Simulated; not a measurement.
# Calculations on GaAs

**1. Vibrations**

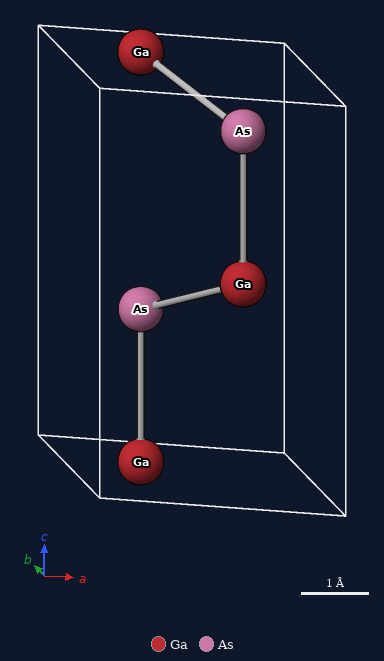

Lattice vibrations of crystalline GaAs relaxed at 15 GPa, space group P6₃mc (No. 186), at the zone centre. Style: ball-and-stick. Shown: the cell of the calculation, slightly off an axis.

All numbers below come from DFT PBE, scalar-relativistic, plane waves, PAW.

The input:
```yaml
crystal:
  lattice:
    - [3.8247167761, 0.0, 0.0]
    - [-1.9123583881, 3.3123018904, 0.0]
    - [0.0, 0.0, 6.3286211978]
  atoms:
    - { symbol: Ga, position: [0.3333333333, 0.6666666667, 1.0007053725] }
    - { symbol: Ga, position: [0.6666666667, 0.3333333333, 0.5007053725] }
    - { symbol: As, position: [0.3333333333, 0.6666666667, 0.3732946275] }
    - { symbol: As, position: [0.6666666667, 0.3333333333, 0.8732946275] }
basis:
  ecutwfc: 420
kpoints:
  mp_grid: { grid: [12, 12, 6] }
hamiltonian:
  xc: pbe
scf:
  occupations: { method: fixed }
output:
  eigenvalues: true
phonons:
  method: dfpt
  dielectric: true
  rigid_motions: translations
  eigenvectors: true
```

Command:
```bash
dft run input.yaml --threads 1 --pin off --max-ram 3072MiB --backend cpu --events-out ev --progress --plain --runs-dir out
```

Frequencies are those without the non-analytic (LO–TO) term.

Give the spectrum at this point.

The calculation's cell holds 4 atoms, so there are 9 optical modes, in 6 levels. The optical modes span 2E₂ + 2B₁ + E₁ + A₁. No level is unstable.

```csv
level,symmetry,frequency (cm⁻¹),activity
1,E₂,33,Raman-active
2,B₁,218,silent
3,B₁,288,silent
4,E₂,303,Raman-active
5,E₁,307,infrared- and Raman-active
6,A₁,308,infrared- and Raman-active
```

The modes drawn as arrows (one member of each degenerate set):

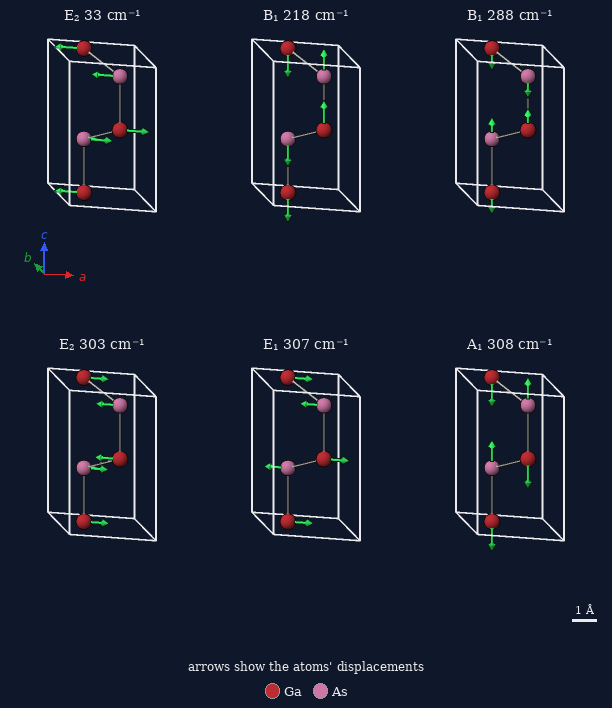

**2. One mode**

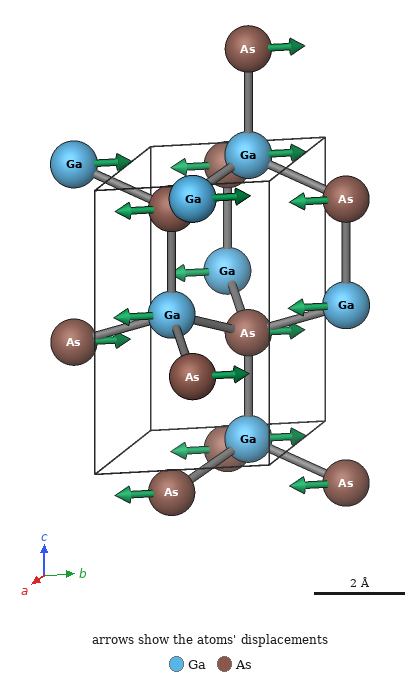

One vibrational mode of a crystal of GaAs relaxed at 3 GPa at the zone centre. The green arrows are the displacements of the atoms (eigenvector over the root of the mass), of arbitrary overall length and sign. A ball-and-stick model of the cell of the calculation, seen slightly off an axis.

Theory: DFT PBE, scalar-relativistic, plane waves, PAW. Settings: plane-wave cutoff 420 eV; k-point mesh 12 × 12 × 6; occupations fixed; target pressure 3 GPa; no spin polarisation.

Frequencies are those without the non-analytic (LO–TO) term.

> What mode is this, and where does it lie in the spectrum?

This is the E₂ mode (doubly degenerate; one member of the set is drawn) at 7.68 THz, optical level 4 of 6, counted from below, Raman-active by symmetry. All motion is along b; atoms of one kind move against one another, with no net shift of any sublattice; it stretches the shortest As–Ga bonds (2.45 Å); the kinetic energy is shared as As 51 %, Ga 49 %.

**3. Softest mode**

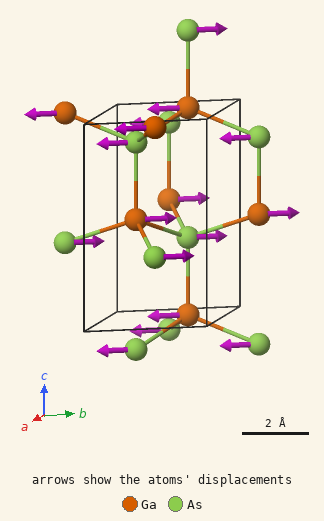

The lowest optical mode of crystalline GaAs relaxed at 8 GPa, space group P6₃mc (No. 186), at the zone centre. The purple arrows give the relative displacements of the atoms. The picture is a ball-and-stick view of the cell of the calculation, seen slightly off an axis.

The calculation used DFT PBE, scalar-relativistic, plane waves, PAW. Set-up: plane-wave cutoff 420 eV; k-point mesh 12 × 12 × 6; occupations fixed; target pressure 8 GPa; no spin polarisation.

Frequencies are those without the non-analytic (LO–TO) term.

Q: Is the structure stable against all modes at this point?

A: Yes: this softest mode has a real frequency, and so have all others here. That speaks for this wave vector alone: the rest of the zone wasn't checked in this run. This is the E₂ mode (doubly degenerate; one member of the set is drawn) at 5.7 meV, the lowest optical level, Raman-active by symmetry. All motion is along b; atoms of one kind move against one another, with no net shift of any sublattice; the As–Ga bond lengths don't change to first order, so for these it is a bending, tilting or sliding motion; the kinetic energy is shared as Ga 50 %, As 50 %.

Timing: 3 timed runs behind this (PBE phonon) took 6.4 to 6.7 min of wall time each, on one thread of AMD EPYC 9R45 (Zen 5). The hosts were shared, and the program was a development build.
